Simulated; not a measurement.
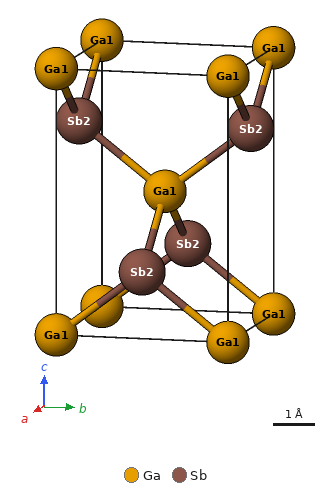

**Figure 1.** The structure (ball-and-stick view of the cell 2 times as large as that of the calculation, set on its symmetry axes, seen slightly off an axis; atoms are numbered from 1 in the order of the input). Near neighbours in the crystal (not all of them lie inside the picture): Ga has 4 Sb at 2.76 Å; Sb has 4 Ga at 2.76 Å.

# Mending a single-point calculation on GaSb

System: GaSb (I-4m2, 2 atoms in the cell).
Method of run 1: DFT, PBE, plane waves, PAW, Ueff = 4 eV on Ga f.

The structure derives from an entry of the Crystallography Open Database. Text and figures count atoms from 1; the logs count them from 0 in places.

**The input, run 1**
```yaml
crystal:
  lattice:
    - [0.0, 3.1069206316, 3.1069206316]
    - [3.339939679, 0.0, 3.1069206316]
    - [3.339939679, 3.1069206316, 0.0]
  atoms:
    - { symbol: Ga, position: [0.0, 0.0, 0.0] }
    - { symbol: Sb, position: [0.75, 0.75, 0.75] }
basis:
  ecutwfc: 420
kpoints:
  mp_grid: { grid: [16, 16, 16] }
hamiltonian:
  xc: pbe
  hubbard: { sites: [{ species: Ga, l: f, u_eff: 4.0 }] }
scf:
  occupations: { method: gaussian, width: 0.15 }
  max_iter: 50
output:
  forces: true
  eigenvalues: true
  stress: true
```

Command:
```bash
dft run input.yaml --threads 1 --pin off --max-ram 2560MiB --backend cpu --events-out ev --progress --plain --runs-dir out
```

Hardware: 1 thread of Intel Xeon (Granite Rapids), 32 GiB of memory available, shared host.

**Output (run 1)**
```
Error: inconsistent input (hamiltonian.hubbard.sites[].l, hamiltonian.hubbard.sites[].shell): the file of Ga doesn't list 4f, and it can't be added: PBE doesn't bind the shell 4f of the free atom, whose level lies at +1.02 eV. Type an atom or ion with it (hamiltonian.pseudopotentials.projection_atoms), take another file or name another shell
```

### Diagnose this run and give a change of the input that cures it.

This input holds a deliberate fault: a U on a shell that isn't there (`hamiltonian.hubbard`). The program refused the input: “inconsistent input (hamiltonian.hubbard.sites[].l, hamiltonian.hubbard.sites[].shell): the file of Ga doesn't list 4f, and it can't be added: PBE doesn't bind the shell 4f of the free atom, whose level lies at +1.02 eV …”

A run of the same system that converges differs from this input as follows (lines with − go, lines with + come):
```diff
-  hubbard: { sites: [{ species: Ga, l: f, u_eff: 4.0 }] }
-  max_iter: 50
```

**Output, shortened to warnings, some set-up lines, iterations and results (run 2)**
```
Basis set: ecut = 420 eV, 1307 PW (Γ), exchange–correlation on 60×64×64 points (8 copies of the dense FFT grid, shifted against one another)
Symmetry: 8 space group operations
k-points: 349 of 4096 (time reversal used)
Initial density: superposition of atomic densities (neutral atoms: chi_scale 0, normalization atom), corrected by the library's trained network
[...]
SCF iter   1: F=—  HF=-10267.771493 eV  |F-HF|=—  |Δ(HF+E_count)|=         —  Δρ=1.15e-3  dr2=1.57e-3  ethr=1.77e-3  ⟨swp⟩=5.3  Hψ=31012  notcnv=0
SCF iter   2: F=—  HF=-10267.770330 eV  |F-HF|=—  |Δ(HF+E_count)|=   1.16e-3  Δρ=8.41e-4  dr2=9.37e-4  ethr=5.62e-6  ⟨swp⟩=2.9  Hψ=15176  notcnv=0
SCF iter   3: F=—  HF=-10267.770259 eV  |F-HF|=—  |Δ(HF+E_count)|=   7.07e-5  Δρ=4.98e-4  dr2=2.65e-4  ethr=3.35e-6  ⟨swp⟩=2.5  Hψ=10291  notcnv=0
SCF iter   4: F=—  HF=-10267.770213 eV  |F-HF|=—  |Δ(HF+E_count)|=   4.66e-5  Δρ=3.42e-4  dr2=6.01e-5  ethr=9.47e-7  ⟨swp⟩=2.0  Hψ=9432  notcnv=0
SCF iter   5: F=—  HF=-10267.770213 eV  |F-HF|=—  |Δ(HF+E_count)|=   6.65e-7  Δρ=1.37e-4  dr2=1.63e-5  ethr=2.15e-7  ⟨swp⟩=2.1  Hψ=11119  notcnv=0
SCF iter   6: F=—  HF=-10267.770227 eV  |F-HF|=—  |Δ(HF+E_count)|=   1.39e-5  Δρ=4.36e-5  dr2=1.57e-6  ethr=5.80e-8  ⟨swp⟩=2.0  Hψ=9427  notcnv=0
SCF iter   7: F=—  HF=-10267.770230 eV  |F-HF|=—  |Δ(HF+E_count)|=   2.94e-6  Δρ=2.57e-5  dr2=2.44e-7  ethr=5.62e-9  ⟨swp⟩=2.0  Hψ=9433  notcnv=0
SCF iter   8: F=-10267.770230 eV  HF=-10267.770230 eV  |F-HF|=2.59e-9  |Δ(HF+E_count)|=   3.22e-7  Δρ=6.71e-6  dr2=2.12e-8  ethr=3.57e-10  ⟨swp⟩=6.1  Hψ=28372  notcnv=0
SCF 1 converged in 8 iterations: F = -10267.770230 eV  dr2 = 2.12e-8
SCF converged after 8 iterations
Free energy (F): -10267.770230 eV
Harris-Foulkes:  -10267.770230 eV  (|F-HF|=2.59e-9)
Internal energy: -10267.769374 eV  (E = F + TS)
E sigma→0 (E₀):  -10267.769802 eV
Entropy (-TS):   -0.000856 eV (-0.428 meV/atom)
Fermi energy:    6.383980 eV
--- Per-component energies (eV) ---
  E_band       = -295.399623
  E_kinetic    = 320.321751
  E_local      = -4066.941795  (includes V_loc(G=0)·N_el)
  E_nonlocal   = 786.624879
  E_hartree    = 1861.514687
  E_xc         = -206.024647
  E_vxc        = -152.153551  (∫ρ·V_xc dr)
  E_paw        = -6564.409424  (= ΣΔE_a)
  E_vpaw       = -906.289081  (= ΣTr[D̂ρ^β])
  E_aug_tail   = -0.000119  (compensation charges beyond the density's cutoff)
  E_ewald      = -2398.854707
  E_smearing   = -0.000856  (= −TS)
  E_closure    = -0.000000  (closes the sum)
  Σ components = -10267.770230   (vs F -10267.770230, Δ=0.00e0)
--- Forces (eV/Å), atoms counted from 1 ---
  atom   1  Ga     0.00000000     0.00000000    -0.00000000
  atom   2  Sb     0.00000000     0.00000000     0.00000000
  max |Σ_I F_I| component: 2.78e-17 eV/Å
--- Stress (GPa, compression-positive) ---
       -4.798929       0.000000       0.000000
        0.000000      -1.662062       0.000000
        0.000000       0.000000      -1.662062
  P = ⅓ Tr σ = -2.7077 GPa (-27.077 kbar)
```

**The two runs side by side**

```csv
quantity,run 1,run 2
outcome,refused,converged
free energy per atom (eV),–,−5133.8851
gap on the mesh (eV),–,0.00
pressure (GPa),–,−2.71
volume per atom (Å³),–,32.24
largest force (eV/Å),–,0.000
SCF iterations,–,8
irreducible k-points,–,349
plane waves at Γ,–,1307
```
